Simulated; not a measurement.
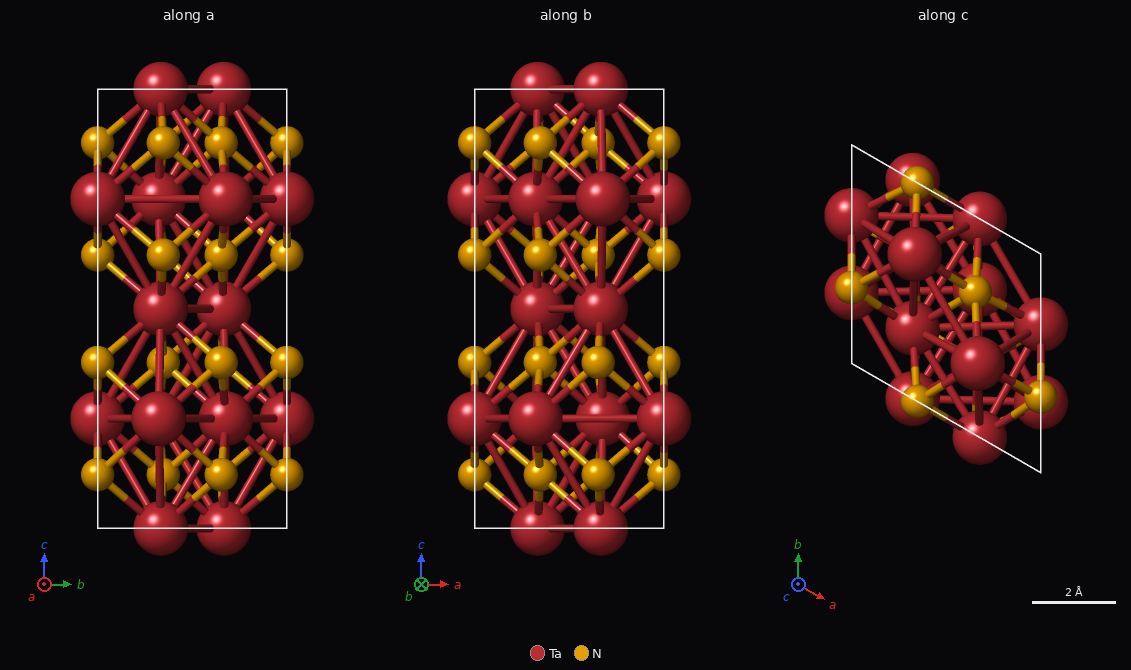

Drawn in the ball-and-stick manner and seen along the a axis, along the b axis and along the c axis. The wireframe shows the conventional unit cell.

A stick is drawn for N–Ta up to 2.79 Å, Ta–Ta up to 3.20 Å (cut-off distances).

### What is the chemical formula?

Ta$_{5}$N$_{6}$. The cell holds 10 Ta, 12 N, counting shared atoms by their share.

### Which Bravais lattice does it have?

Primitive hexagonal.

The structure comes from a structure based on an entry of the Crystallography Open Database. The cell was then strained or its atoms displaced on purpose. It was relaxed at fixed volume with the program, DFT r2SCAN, scalar-relativistic, plane waves, PAW.

At this level of theory the run's own cell isn't at rest (stretched, at -16 GPa), so its distances can differ from those at equilibrium, the more so the softer the solid.

Run time: the r2SCAN fixed-volume relaxation behind this (22 atoms in its input) needed 2.6 min of wall time on 4 threads of Intel Xeon 6975P-C (Granite Rapids), with a peak memory of 2.7 GiB. The host was shared, and the program was a development build.
